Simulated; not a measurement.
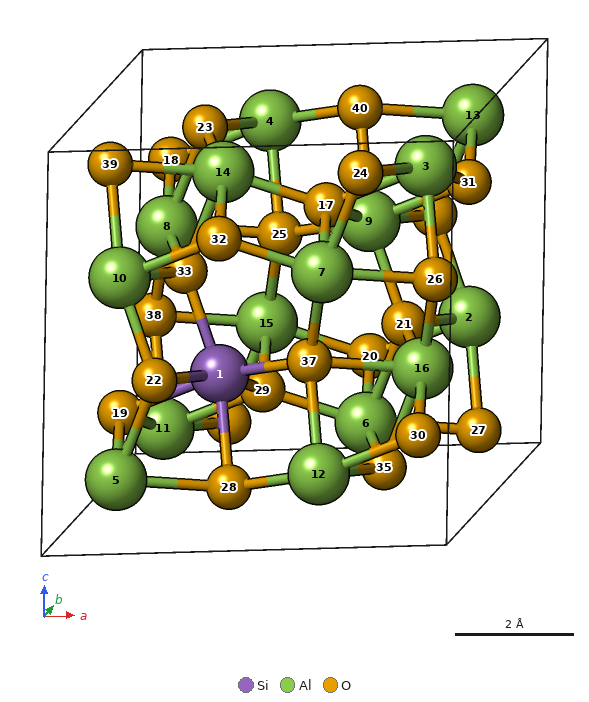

Fig. 1: The structure (ball-and-stick view of the cell of the calculation, seen slightly off an axis; atoms are numbered from 1 in the order of the input).

**Al$_{15}$SiO$_{24}$ (charge +1): field-gradient calculation (part 1 of 2)**

The run: field-gradient calculation of Al$_{15}$SiO$_{24}$ (defect cell, 40 atoms in the cell, total charge +1). Method and program: DFT, PBE, plane waves, PAW, Ueff = 20 eV on Si p, no spin polarisation.

The structure derives from an entry of the Crystallography Open Database. Some settings of this run were made unusual or wrong on purpose. Figures and captions count atoms from 1; the log counts them from 0 in places.

Output:
```
Si: projections on atomic orbitals take those of the free atom [Ne] 3s2 3p2, of charge +0.00 (hamiltonian.pseudopotentials.projection_atoms); the dataset's partial waves leave at most 6.1e-8 of an orbital's norm unspanned inside its sphere
Al: projections on atomic orbitals take those of the free atom [Ne] 3s2 3p1, of charge +0.00 (hamiltonian.pseudopotentials.projection_atoms); the dataset's partial waves leave at most 3.3e-8 of an orbital's norm unspanned inside its sphere
O: projections on atomic orbitals take those of the free atom [He] 2s2 2p4, of charge +0.00 (hamiltonian.pseudopotentials.projection_atoms); the dataset's partial waves leave at most 1.9e-8 of an orbital's norm unspanned inside its sphere
Engine: dft, x86_64-unknown-linux-gnu
Pseudopotentials: kind: paw
Pseudopotential: Si, paw, valence charge 4, recommended cutoff 420 eV (normal), Si.paw
Pseudopotential: Al, paw, valence charge 3, recommended cutoff 420 eV (normal), Al.paw
Pseudopotential: O, paw, valence charge 6, recommended cutoff 420 eV (normal), O.paw
Functional definition: PBE
  parameter kappa = 0.804
  parameter beta = 0.06672455060314922
  exchange = pbe_x(kappa = kappa, mu = beta*pi^2/3)
  correlation = pbe_c(beta = beta)
Crystal: 40 atoms, lattice volume = 340.072 Å³
Basis set: ecut = 420 eV, 6681 PW (Γ), exchange–correlation on 96×96×96 points (8 copies of the dense FFT grid, shifted against one another)
Bands: 136, of which v1, the nominal top of the filled ones, is band 96 counted from 1 (95 counted from 0)
Symmetry: 3 space group operations
Space group: R3 (ITA 146), of the structure as read, at distance tolerance 7.0e-5 Å
k-points: 6 of 27 (time reversal used)
Non-local potential: Si, projectors of the file, l = 0: 2, l = 1: 2, l = 2: 2
Non-local potential: Al, projectors of the file, l = 0: 2, l = 1: 2, l = 2: 1
Non-local potential: O, projectors of the file, l = 0: 2, l = 1: 2, l = 2: 1
PAW form: soft (Blöchl's): semilocal exchange-correlation on the pseudo side does not see the compensation charge
PAW one-centre angular grid: Si, 110 points (default); XC on 64 Gauss nodes
PAW one-centre angular grid: Al, 110 points (default); XC on 64 Gauss nodes
PAW one-centre angular grid: O, 110 points (default); XC on 64 Gauss nodes
Initial density: superposition of atomic densities (chi_scale 0.1, normalization cell, long waves of neutral atoms scaled as one to the charged cell's electrons under a Hubbard term (reshape's long-wave potential 0.02 eV rms, cloud 1.87 Å wide))
Initial wavefunctions: pseudopotential atomic-orbital guess
Functional: x = pbe(κ = 0.804, μ = 0.2195149727645171), c = pbe(β = 0.06672455060314922)
SCF iter   1: F=—  HF=-22392.751957 eV  |F-HF|=—  |Δ(HF+E_count)|=         —  Δρ=1.42e-1  dr2=6.63e1  ethr=3.10e-3  ⟨swp⟩=7.0  Hψ=3741  notcnv=0  defer=62
preconditioner: auto → Resta (q_TF=auto, 2.480 Å⁻¹)  ε∞=3.3  [insulator: Δε(μ)=7.005 eV  Ē_g=18.547 eV  σ=0.010 eV  W_gap=1.00  n_scr=86 (ndim 8)  ℏωp=27.9 eV  f_vac=0.000  D(μ)=0.00/eV (n_scr^D=0)  ε∞_Penn≈3.3]
SCF iter   2: F=—  HF=-22374.788804 eV  |F-HF|=—  |Δ(HF+E_count)|=    1.80e1  Δρ=4.62e-2  dr2=4.02e0  ethr=3.10e-3  ⟨swp⟩=3.2  Hψ=1591  notcnv=0  defer=204
SCF iter   3: F=—  HF=-22374.384885 eV  |F-HF|=—  |Δ(HF+E_count)|=   4.04e-1  Δρ=2.33e-2  dr2=1.17e0  ethr=2.09e-3  ⟨swp⟩=2.2  Hψ=979  notcnv=0  defer=204
SCF iter   4: F=—  HF=-22374.375151 eV  |F-HF|=—  |Δ(HF+E_count)|=   9.73e-3  Δρ=2.28e-3  dr2=1.08e-2  ethr=6.09e-4  ⟨swp⟩=3.3  Hψ=1120  notcnv=0  defer=204
SCF iter   5: F=—  HF=-22374.382496 eV  |F-HF|=—  |Δ(HF+E_count)|=   7.34e-3  Δρ=1.50e-3  dr2=5.60e-3  ethr=5.65e-6  ⟨swp⟩=2.8  Hψ=1524  notcnv=0  defer=204
SCF iter   6: F=—  HF=-22374.381801 eV  |F-HF|=—  |Δ(HF+E_count)|=   6.94e-4  Δρ=2.35e-4  dr2=1.95e-4  ethr=2.92e-6  ⟨swp⟩=2.3  Hψ=1227  notcnv=0  defer=204
SCF iter   7: F=—  HF=-22374.381910 eV  |F-HF|=—  |Δ(HF+E_count)|=   1.09e-4  Δρ=9.86e-5  dr2=2.71e-5  ethr=1.01e-7  ⟨swp⟩=2.0  Hψ=1188  notcnv=0  defer=204
SCF iter   8: F=—  HF=-22374.382345 eV  |F-HF|=—  |Δ(HF+E_count)|=   4.35e-4  Δρ=5.39e-5  dr2=6.94e-6  ethr=1.41e-8  ⟨swp⟩=2.0  Hψ=1220  notcnv=0  defer=204
SCF iter   9: F=—  HF=-22374.382344 eV  |F-HF|=—  |Δ(HF+E_count)|=   9.28e-7  Δρ=9.36e-6  dr2=2.50e-7  ethr=3.61e-9  ⟨swp⟩=2.0  Hψ=1146  notcnv=0  defer=204
SCF iter  10: F=-22374.382344 eV  HF=-22374.382344 eV  |F-HF|=1.58e-9  |Δ(HF+E_count)|=   1.47e-7  Δρ=3.07e-6  dr2=2.72e-8  ethr=5.21e-11  ⟨swp⟩=18.7  Hψ=5902  notcnv=0
SCF 1 converged in 10 iterations: F = -22374.382344 eV  dr2 = 2.72e-8
  greatest PAW one-centre occupation: 0.866 electrons in one spin orbital (limit 2), on the O atom at site 36 (counted from 0), in its partial waves of l = 0
```

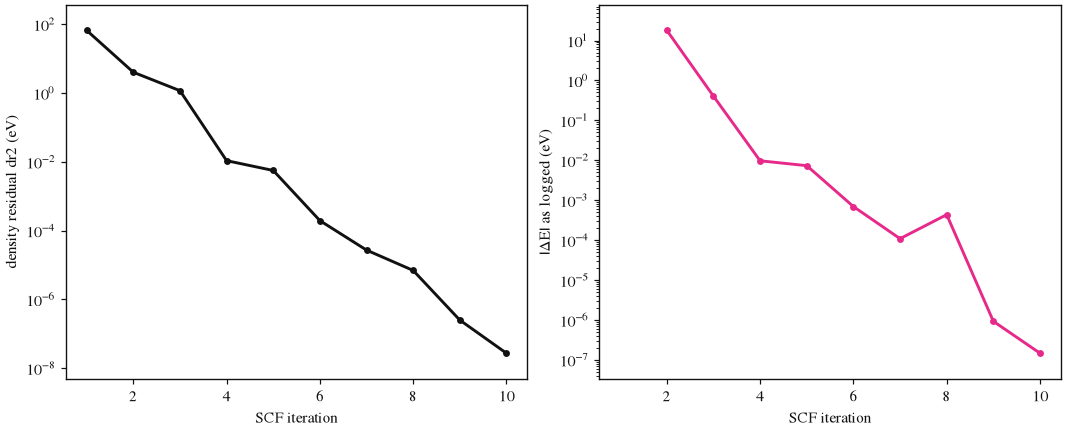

Fig. 2: Convergence of the self-consistent field: density residual dr2 and size of the energy change against the SCF iteration. The residual falls at every step.

```
SCF converged after 10 iterations
Free energy (F): -22374.382344 eV
Harris-Foulkes:  -22374.382344 eV  (|F-HF|=1.58e-9)
Internal energy: -22374.382344 eV  (E = F + TS)
E sigma→0 (E₀):  -22374.382344 eV
Fermi energy:    10.426409 eV
--- Per-component energies (eV) ---
  E_band       = 285.204497
  E_kinetic    = 4741.644157
  E_local      = -7911.312141  (includes V_loc(G=0)·N_el)
  E_nonlocal   = 1306.492876
  E_hartree    = 2933.840318
  E_xc         = -2460.581919
  E_vxc        = -2794.340716  (∫ρ·V_xc dr)
  E_hubbard    = 8.889050  (on-site DFT+U / exact-exchange correction)
  E_vhub       = 6.924322  (the Hubbard potential's part of the band-sum identity)
  E_paw        = -11331.582614  (= ΣΔE_a)
  E_vpaw       = -931.940997  (= ΣTr[D̂ρ^β])
  E_aug_tail   = 0.060580  (compensation charges beyond the density's cutoff)
  E_ewald      = -9661.832649
  E_smearing   = -0.000000  (= −TS)
  E_closure    = -0.000000  (closes the sum)
  E_deformation_potential = 18.720211  (in the stress; not in F)
  Σ components = -22374.382344   (vs F -22374.382344, Δ=0.00e0)
--- Forces (eV/Å), atoms counted from 1 ---
  atom   1  Si     0.00000000    -0.00000000     0.88235439
  atom   2  Al    -0.01997195     0.06626799    -0.06251037
  atom   3  Al     0.06737574    -0.01583778    -0.06251037
  atom   4  Al    -0.04740379    -0.05043021    -0.06251037
  atom   5  Al     0.00000000     0.00000000    -1.14676008
  atom   6  Al    -0.30401202    -0.85019790     0.46245477
  atom   7  Al    -0.58428696     0.68838108     0.46245477
  atom   8  Al     0.88829899     0.16181681     0.46245477
  atom   9  Al    -0.00000000    -0.00000000     0.41468908
  atom  10  Al    -0.08238843     1.20583881    -0.26055782
  atom  11  Al     1.08548126    -0.53156893    -0.26055782
  atom  12  Al    -1.00309282    -0.67426988    -0.26055782
  atom  13  Al     0.00000000     0.00000000    -0.01807497
  atom  14  Al    -0.05117822    -0.08283133     0.15411397
  atom  15  Al    -0.04614493     0.08573731     0.15411397
  atom  16  Al     0.09732315    -0.00290598     0.15411397
  atom  17  O      0.07499886     0.05323136    -0.32706334
  atom  18  O     -0.09011257    -0.18686104     0.07690036
  atom  19  O     -1.13178360    -0.21221379     0.88554492
  atom  20  O      0.24518080     0.17722297    -0.10054132
  atom  21  O     -0.08359914     0.03833524    -0.32706334
  atom  22  O      0.74967433    -0.87404645     0.88554492
  atom  23  O     -0.27606999     0.12372132    -0.10054132
  atom  24  O      0.20688270     0.01539074     0.07690036
  atom  25  O      0.00860027    -0.09156660    -0.32706334
  atom  26  O      0.03088919    -0.30094428    -0.10054132
  atom  27  O     -0.11677012     0.17147030     0.07690036
  atom  28  O      0.38210927     1.08626024     0.88554492
  atom  29  O     -0.92399014     1.42630502    -1.13150206
  atom  30  O      0.27132424     0.01926715     0.25923425
  atom  31  O     -0.16778306    -0.05353179    -0.05184096
  atom  32  O      0.34672562    -0.26165303     0.05170946
  atom  33  O     -0.77322131    -1.51335144    -1.13150206
  atom  34  O      0.13025142    -0.11853850    -0.05184096
  atom  35  O      0.05323537     0.43109971     0.05170946
  atom  36  O     -0.15234796     0.22534011     0.25923425
  atom  37  O      1.69721145     0.08704642    -1.13150206
  atom  38  O     -0.39996098    -0.16944668     0.05170946
  atom  39  O     -0.11897628    -0.24460726     0.25923425
  atom  40  O      0.03753164     0.17207028    -0.05184096
  max |Σ_I F_I| component: 3.40e-5 eV/Å
--- Stress (GPa, compression-positive) ---
        8.731465      -0.000001       0.000000
        0.000001       8.731465       0.000000
        0.000000       0.000000       8.115220
  P = ⅓ Tr σ = 8.5261 GPa (85.261 kbar)
--- PAW observables at the nuclei: V_zz in 10²¹ V/m², potentials from the cell's mean, atoms counted from 1 ---
  atom   1  Si V_zz =    +0.825058   η = 0.0000   by run symmetry: allowed
            electrostatic potential = -1354.993579 V   contact ρ = 12808.561654 e/Å³
  atom   2  Al V_zz =    +0.593055   η = 0.4720   by run symmetry: allowed   C_q = +2.1022 MHz
            electrostatic potential = -1231.958084 V   contact ρ = 10078.342299 e/Å³
  atom   3  Al V_zz =    +0.593055   η = 0.4720   by run symmetry: allowed   C_q = +2.1022 MHz
            electrostatic potential = -1231.958084 V   contact ρ = 10078.342299 e/Å³
  atom   4  Al V_zz =    +0.593055   η = 0.4720   by run symmetry: allowed   C_q = +2.1022 MHz
            electrostatic potential = -1231.958084 V   contact ρ = 10078.342298 e/Å³
  atom   5  Al V_zz =    +0.690421   η = 0.0000   by run symmetry: allowed   C_q = +2.4474 MHz
            electrostatic potential = -1231.576997 V   contact ρ = 10078.458428 e/Å³
  atom   6  Al V_zz =    +0.621694   η = 0.8361   by run symmetry: allowed   C_q = +2.2038 MHz
            electrostatic potential = -1231.784829 V   contact ρ = 10078.369047 e/Å³
  atom   7  Al V_zz =    +0.621694   η = 0.8361   by run symmetry: allowed   C_q = +2.2038 MHz
            electrostatic potential = -1231.784829 V   contact ρ = 10078.369046 e/Å³
  atom   8  Al V_zz =    +0.621694   η = 0.8361   by run symmetry: allowed   C_q = +2.2038 MHz
            electrostatic potential = -1231.784829 V   contact ρ = 10078.369047 e/Å³
  atom   9  Al V_zz =    +0.541467   η = 0.0000   by run symmetry: allowed   C_q = +1.9194 MHz
            electrostatic potential = -1232.015134 V   contact ρ = 10078.369357 e/Å³
  atom  10  Al V_zz =    +0.641792   η = 0.4437   by run symmetry: allowed   C_q = +2.2750 MHz
            electrostatic potential = -1231.675476 V   contact ρ = 10078.436739 e/Å³
  atom  11  Al V_zz =    +0.641792   η = 0.4437   by run symmetry: allowed   C_q = +2.2750 MHz
            electrostatic potential = -1231.675476 V   contact ρ = 10078.436739 e/Å³
  atom  12  Al V_zz =    +0.641792   η = 0.4437   by run symmetry: allowed   C_q = +2.2750 MHz
            electrostatic potential = -1231.675476 V   contact ρ = 10078.436739 e/Å³
  atom  13  Al V_zz =    +0.578778   η = 0.0000   by run symmetry: allowed   C_q = +2.0516 MHz
            electrostatic potential = -1232.108419 V   contact ρ = 10078.338905 e/Å³
  atom  14  Al V_zz =    +1.036548   η = 0.4740   by run symmetry: allowed   C_q = +3.6743 MHz
            electrostatic potential = -1231.604171 V   contact ρ = 10078.395836 e/Å³
  atom  15  Al V_zz =    +1.036548   η = 0.4740   by run symmetry: allowed   C_q = +3.6743 MHz
            electrostatic potential = -1231.604171 V   contact ρ = 10078.395837 e/Å³
  atom  16  Al V_zz =    +1.036548   η = 0.4740   by run symmetry: allowed   C_q = +3.6743 MHz
            electrostatic potential = -1231.604171 V   contact ρ = 10078.395836 e/Å³
  atom  17  O  V_zz =    -3.546164   η = 0.5784   by run symmetry: allowed   C_q = +2.1934 MHz
            electrostatic potential = -625.742798 V   contact ρ = 2154.334036 e/Å³
  atom  18  O  V_zz =    -3.791892   η = 0.5333   by run symmetry: allowed   C_q = +2.3454 MHz
            electrostatic potential = -625.921310 V   contact ρ = 2154.318471 e/Å³
  atom  19  O  V_zz =    -4.236655   η = 0.5037   by run symmetry: allowed   C_q = +2.6205 MHz
            electrostatic potential = -625.185227 V   contact ρ = 2155.217183 e/Å³
  atom  20  O  V_zz =    -4.270824   η = 0.5224   by run symmetry: allowed   C_q = +2.6416 MHz
            electrostatic potential = -625.693673 V   contact ρ = 2154.304250 e/Å³
  atom  21  O  V_zz =    -3.546164   η = 0.5784   by run symmetry: allowed   C_q = +2.1934 MHz
            electrostatic potential = -625.742798 V   contact ρ = 2154.334036 e/Å³
  atom  22  O  V_zz =    -4.236655   η = 0.5037   by run symmetry: allowed   C_q = +2.6205 MHz
            electrostatic potential = -625.185227 V   contact ρ = 2155.217183 e/Å³
  atom  23  O  V_zz =    -4.270824   η = 0.5224   by run symmetry: allowed   C_q = +2.6416 MHz
            electrostatic potential = -625.693673 V   contact ρ = 2154.304250 e/Å³
  atom  24  O  V_zz =    -3.791892   η = 0.5333   by run symmetry: allowed   C_q = +2.3454 MHz
            electrostatic potential = -625.921310 V   contact ρ = 2154.318471 e/Å³
  atom  25  O  V_zz =    -3.546164   η = 0.5784   by run symmetry: allowed   C_q = +2.1934 MHz
            electrostatic potential = -625.742798 V   contact ρ = 2154.334036 e/Å³
  atom  26  O  V_zz =    -4.270824   η = 0.5224   by run symmetry: allowed   C_q = +2.6416 MHz
            electrostatic potential = -625.693673 V   contact ρ = 2154.304250 e/Å³
  atom  27  O  V_zz =    -3.791892   η = 0.5333   by run symmetry: allowed   C_q = +2.3454 MHz
            electrostatic potential = -625.921310 V   contact ρ = 2154.318471 e/Å³
  atom  28  O  V_zz =    -4.236655   η = 0.5037   by run symmetry: allowed   C_q = +2.6205 MHz
            electrostatic potential = -625.185227 V   contact ρ = 2155.217183 e/Å³
  atom  29  O  V_zz =    -5.234770   η = 0.9870   by run symmetry: allowed   C_q = +3.2378 MHz
            electrostatic potential = -625.065148 V   contact ρ = 2155.563597 e/Å³
  atom  30  O  V_zz =    -4.164242   η = 0.4511   by run symmetry: allowed   C_q = +2.5757 MHz
            electrostatic potential = -625.683304 V   contact ρ = 2154.293840 e/Å³
  atom  31  O  V_zz =    -3.943251   η = 0.4577   by run symmetry: allowed   C_q = +2.4390 MHz
            electrostatic potential = -625.925462 V   contact ρ = 2154.317678 e/Å³
  atom  32  O  V_zz =    -3.379197   η = 0.5361   by run symmetry: allowed   C_q = +2.0901 MHz
            electrostatic potential = -625.659413 V   contact ρ = 2154.346963 e/Å³
  atom  33  O  V_zz =    -5.234770   η = 0.9870   by run symmetry: allowed   C_q = +3.2378 MHz
            electrostatic potential = -625.065148 V   contact ρ = 2155.563596 e/Å³
  atom  34  O  V_zz =    -3.943251   η = 0.4577   by run symmetry: allowed   C_q = +2.4390 MHz
            electrostatic potential = -625.925462 V   contact ρ = 2154.317678 e/Å³
  atom  35  O  V_zz =    -3.379197   η = 0.5361   by run symmetry: allowed   C_q = +2.0901 MHz
            electrostatic potential = -625.659413 V   contact ρ = 2154.346963 e/Å³
  atom  36  O  V_zz =    -4.164242   η = 0.4511   by run symmetry: allowed   C_q = +2.5757 MHz
            electrostatic potential = -625.683304 V   contact ρ = 2154.293840 e/Å³
  atom  37  O  V_zz =    -5.234770   η = 0.9870   by run symmetry: allowed   C_q = +3.2378 MHz
            electrostatic potential = -625.065148 V   contact ρ = 2155.563596 e/Å³
  atom  38  O  V_zz =    -3.379197   η = 0.5361   by run symmetry: allowed   C_q = +2.0901 MHz
            electrostatic potential = -625.659413 V   contact ρ = 2154.346963 e/Å³
  atom  39  O  V_zz =    -4.164242   η = 0.4511   by run symmetry: allowed   C_q = +2.5757 MHz
```

Timing: the run behind this (40 atoms in its input) needed 29 s of wall time on one thread of Intel Xeon 6975P-C (Granite Rapids). Command: `dft run input.yaml --threads 1 --pin off --max-ram 3072MiB --backend cpu --events-out ev --progress --plain --runs-dir out`. The host was shared, and the program was a development build.
